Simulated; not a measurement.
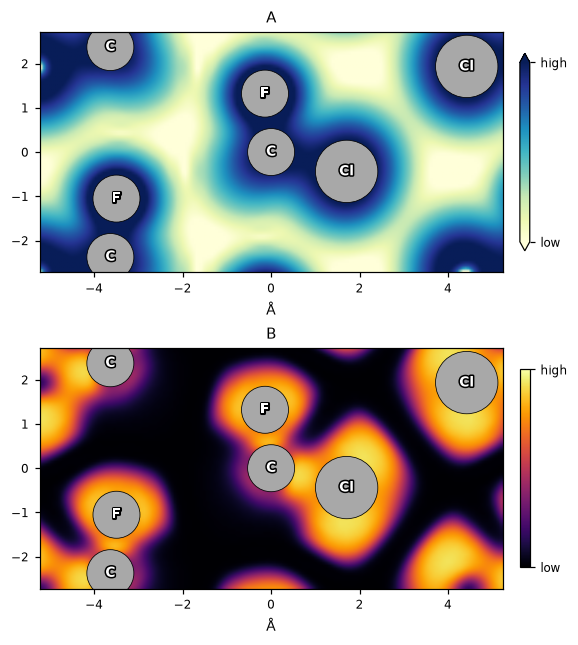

CClF$_{3}$: 2 fields on the (100) plane of the conventional cell, with unlabelled colour scales. Grey discs cover the atomic cores.

Space group Cmc2₁; a structure from a database of computed crystals, not necessarily the ambient phase; started from the database_36 prototype, which need not be the ambient phase.

Level of theory: DFT r2SCAN, scalar-relativistic, plane waves, PAW.

```
C Cl F
1.0
     7.33957    0.00000    0.00000
     0.00000   -9.76336    0.00000
     0.00000    0.00000   -4.74572
C Cl F
4 4 12
Direct
  0.00000 0.68612 0.99905
  0.50000 0.18612 0.99905
  0.00000 0.31388 0.49905
  0.50000 0.81388 0.49905
  0.00000 0.86096 0.90689
  0.50000 0.36096 0.90689
  0.00000 0.13904 0.40689
  0.50000 0.63904 0.40689
  0.00000 0.67195 0.27740
  0.50000 0.17195 0.27740
  0.00000 0.32805 0.77740
  0.50000 0.82805 0.77740
  0.14695 0.62464 0.89558
  0.64695 0.12464 0.89558
  0.35305 0.87536 0.39558
  0.85305 0.37536 0.39558
  0.35305 0.12464 0.89558
  0.85305 0.62464 0.89558
  0.14695 0.37536 0.39558
  0.64695 0.87536 0.39558
```

Q: The panels show electron localisation function and valence pseudo-density in some order. Assign them.

A: Panel A: valence pseudo-density. Panel B: electron localisation function. From the grid: C–F (1.33 Å): the density is about 2.5 e/Å³ at the midpoint; the ELF peaks at about 0.85 between the atoms: a shared but strongly polarised pair. C–Cl (1.76 Å): the density is about 1.5 e/Å³ at the midpoint; the ELF peaks at about 0.90 between the atoms: a shared electron pair.

The r2SCAN cell relaxation behind this (10 atoms in its input) took 3.1 min on one thread of Arm Neoverse V2, with a peak memory of 0.72 GiB. Launch command: `dft run input.yaml --threads 1 --pin off --max-ram 3072MiB --backend cpu --events-out ev --progress --plain --runs-dir out`. The host was shared with other jobs. The program was a development build.
